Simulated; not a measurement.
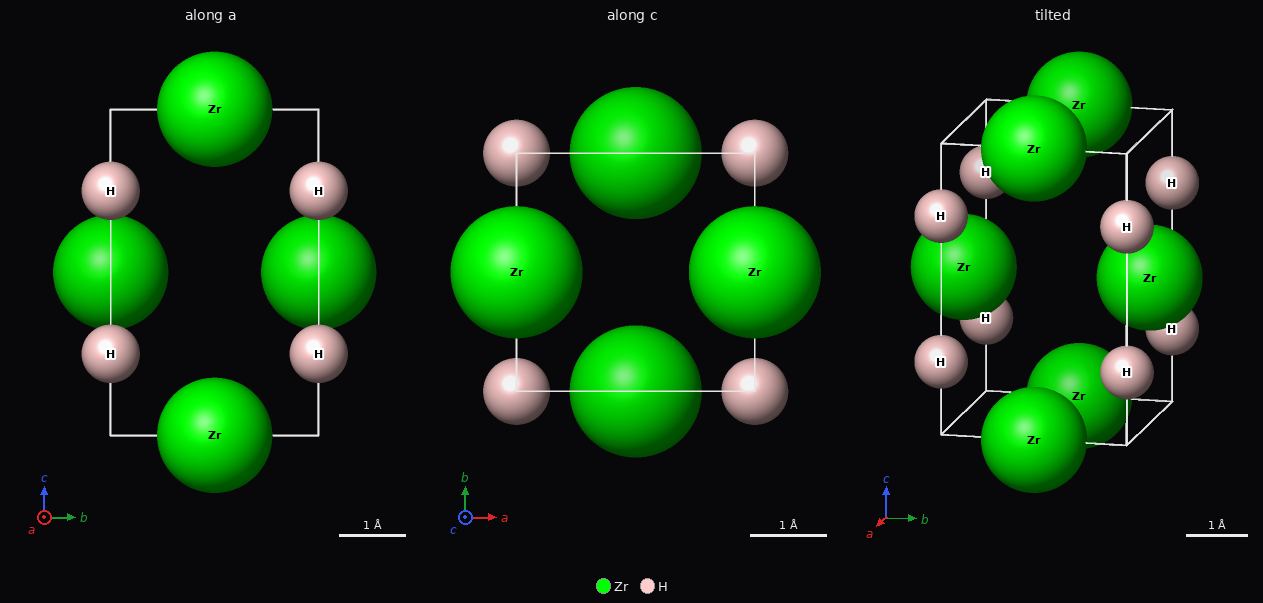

The image is a spheres-only drawing of a crystal, viewed along the a axis, along the c axis and slightly off an axis. The lines enclose the conventional unit cell; boundary atoms appear with their images.

Unit-cell dimensions: a = 3.16 Å, b = 3.16 Å, c = 4.95 Å, α = 90.00°, β = 90.00°, γ = 90.00°.

### Which compound is drawn?

ZrH. The cell holds 2 Zr, 2 H, counting shared atoms by their share.

### Determine the space group.

P4_2/mmc (No. 131), with Zr on 2c and H on 2e.

It goes back to a structure based on an entry of the Crystallography Open Database. It was relaxed at fixed volume with DFT PBE, scalar-relativistic, plane waves, PAW.

At this level of theory the run's own cell isn't at rest (compressed, at 8 GPa), so its distances can differ from those at equilibrium, the more so the softer the solid.

Time and hardware: the PBE fixed-volume relaxation behind this (4 atoms in its input) took 40 s of wall time on one thread of Arm Neoverse V1, with a peak memory of 0.45 GiB. The host was shared, so the time is rough. The program was a development build.
